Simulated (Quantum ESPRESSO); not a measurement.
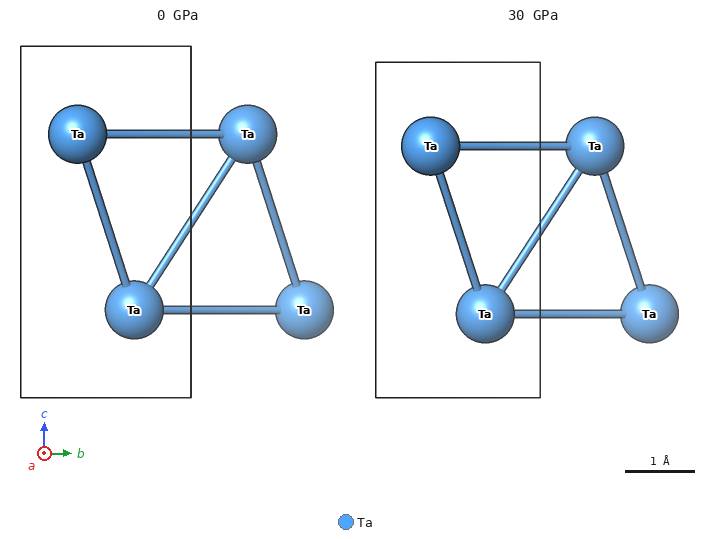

Solid Ta (set up in P6_3/mmc), relaxed (cell and atoms) at several target pressures. The picture shows the first and the last member. A ball-and-stick model of the cell of the calculation, repeated 1 × 2 × 1 with one cell outlined, seen along the a axis.

Computed with Quantum ESPRESSO 7.5: PBEsol, GBRV 1.5 PBEsol. (plane-wave cutoff 870.8 eV; k-point mesh 11 × 11 × 5; occupations fermi-dirac; smearing width 0.05 eV; no spin polarisation)

| pressure (GPa) | volume (Å³/atom) | a (Å) | c (Å) |
| --- | --- | --- | --- |
| 0 | 18.086 | 2.858 | 5.113 |
| 2 | ? | ? | ? |
| 5 | 17.664 | 2.838 | 5.065 |
| 10 | 17.286 | 2.819 | 5.022 |
| 20 | 16.635 | 2.787 | 4.947 |
| 30 | 16.081 | 2.758 | 4.882 |

> Estimate the missing row from the others, and compare with the calculation.

Murnaghan's form V = V₀(1 + B′P/B₀)^(−1/B′), with V₀ = 18.086 Å³ from the row at zero pressure, fits the other rows with B₀ = 203 GPa and B′ = 3.78 (largest miss 0.002 Å³). At 2 GPa it gives 18.086 × (1 + 3.78 × 2/203)^(−1/3.78) = 17.912 Å³ per atom. The calculation gives 17.911 Å³/atom (a = 2.850 Å, c = 5.093 Å). The estimate is 0.001 Å³/atom too high. From the first member to the last: Ta–Ta 3.043 → 2.914 Å, Ta–Ta 2.858 → 2.758 Å.

The whole series:

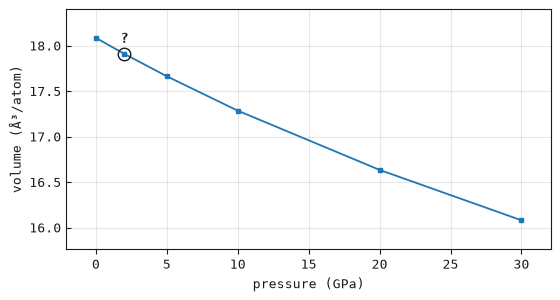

Whether another phase lies lower wasn't checked.

Cost: 6 timed runs behind this (PBEsol cell relaxation; inputs of 2 atoms) needed 2.4 to 3.9 min of wall time each (median 3.2 min), on 2 MPI ranks of AMD EPYC 7571. Launch command: `OMP_NUM_THREADS=1 mpirun -n 2 pw.x -nk 2 -in pw.in > pw.out`. The hosts were shared, so the times are rough.
